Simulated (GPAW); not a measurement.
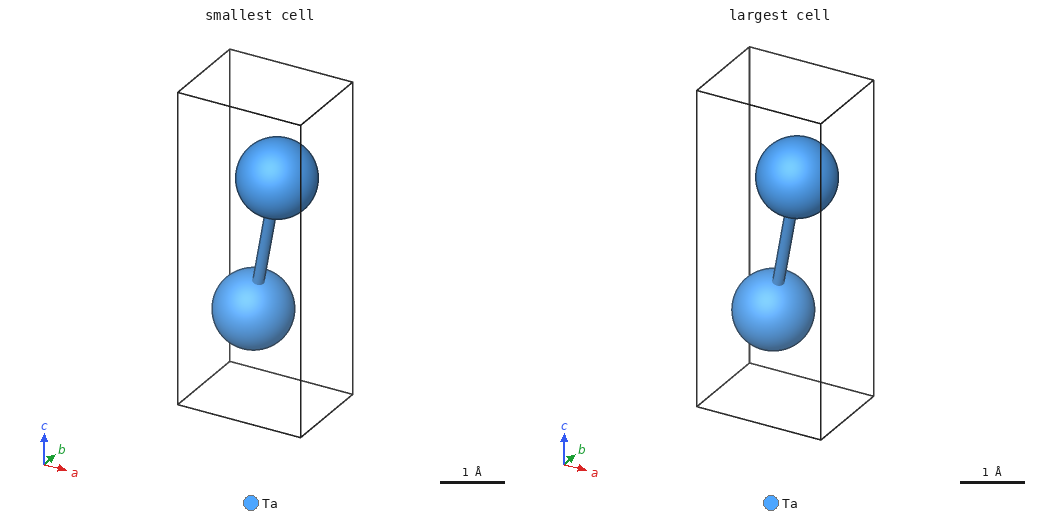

Ta, hexagonal close-packed (Mg type), space group P6₃/mmc (No. 194), relaxed (cell and atoms, zero pressure) with five choices of dispersion term on top of PBEsol; the smallest and the largest of the relaxed conventional cells are drawn to one scale (sticks follow a distance rule). The start was a structure listed in the Materials Project. This isn't the form of Ta at room conditions, which is bcc.

Alike in all runs: GPAW 26.7.0; functional PBEsol; potentials PAW data sets generated in the run's folder for this functional; cutoff 600 eV; k mesh 9 × 9 × 5 on the run's cell of 2 atoms; occupations fermi-dirac, width 0.05 eV; no spin polarisation; no spin-orbit coupling. All runs are metallic.

| level | volume (Å³/atom) | a (Å) | c (Å) |
| --- | --- | --- | --- |
| D3 | 17.69 | 2.831 | 5.097 |
| D3(BJ) | ? | ? | ? |
| none | 18.16 | 2.856 | 5.141 |
| D3(BJ)-ATM | 17.69 | 2.833 | 5.089 |
| D4 | 18.02 | 2.849 | 5.126 |

What does D3(BJ) give?

Volume 17.58 Å³/atom; a 2.828 Å; c 5.077 Å. That is the smallest volume of all.

Order the levels by the relaxed volume, smallest first.

D3(BJ) (17.58 Å³/atom), D3 and D3(BJ)-ATM (17.69 Å³/atom), D4 (18.02 Å³/atom), none (18.16 Å³/atom). Rows within a few tenths of a per cent can't be told apart.

Caveat: the grids may change between steps; pairwise dispersion terms can overbind metals strongly; spin-orbit coupling is left out, which matters for Ta, if less for volumes and forces than for levels.

Timing: 5 timed runs behind this (inputs of 2 atoms) took 2 to 2.6 min of wall time each (median 2.3 min), on one thread of Arm Neoverse V2. Of these: PBEsol+D3(BJ) cell relaxation, 2 min; PBEsol cell relaxation, 2.1 min; PBEsol+D3 cell relaxation, 2.3 min; PBEsol+D4 cell relaxation, 2.6 min. Each time covers all that its run computed. The hosts were shared with other jobs.
